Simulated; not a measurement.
The structure in question:

```
Pt Zn
1.0
     3.89300    0.01946    0.01946
     0.01946    3.89300    0.01946
     0.01946    0.01946    3.89300
Pt Zn
3 1
Direct
  0.00000 0.50000 0.50000
  0.50000 0.00000 0.50000
  0.50000 0.50000 0.00000
  0.00000 0.00000 0.00000
```

Question: Summarise the structure in words.

Answer: The material is ZnPt₃. Strictly the space group is R-3m (No. 166, within 0.01 Å). It is a distorted form of a primitive cubic structure, space group Pm-3m (No. 221) within 0.25 Å: Cu₃Au (L1₂) type. In the cell are 1 Zn, 3 Pt, which makes 1 formula unit. Pt is linked to eight Pt and four Zn in a cuboctahedral arrangement (2.74 to 2.77 Å to Pt, 2.74 to 2.77 Å to Zn). Zn is linked to twelve Pt in a cuboctahedral arrangement at 2.74 to 2.77 Å. The bonds build a three-dimensional framework.

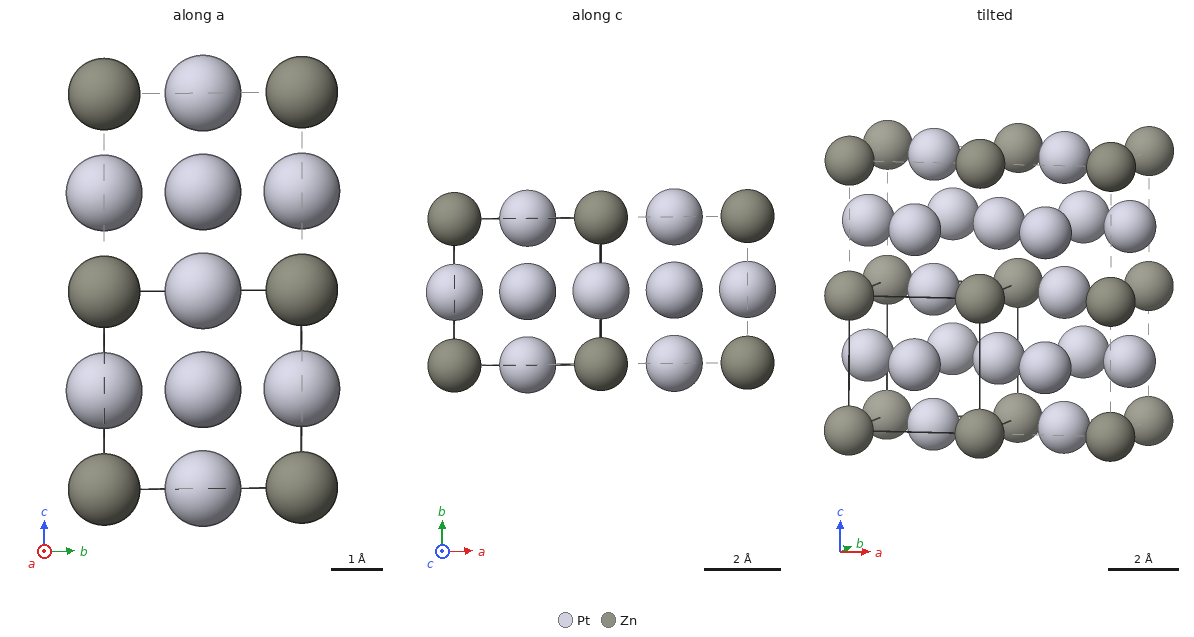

The figure gives a spheres-only picture of the atoms, viewed along the a axis, along the c axis and slightly off an axis. Shown are 2×1×2 repeats of the unit cell, one of them outlined in solid lines.

Starting structure: a structure as deposited in the Crystallography Open Database. The cell was then strained or its atoms displaced on purpose. It was the input of a calculation with the program.

Cost: the run behind this (4 atoms in its input) needed 42 s (wall time) on one thread of Arm Neoverse V1, with a peak memory of 0.91 GiB. The command was `dft run input.yaml --threads 1 --pin off --max-ram 4096MiB --backend cpu --events-out ev --progress --plain --runs-dir out`. The host was shared, and the program was a development build.
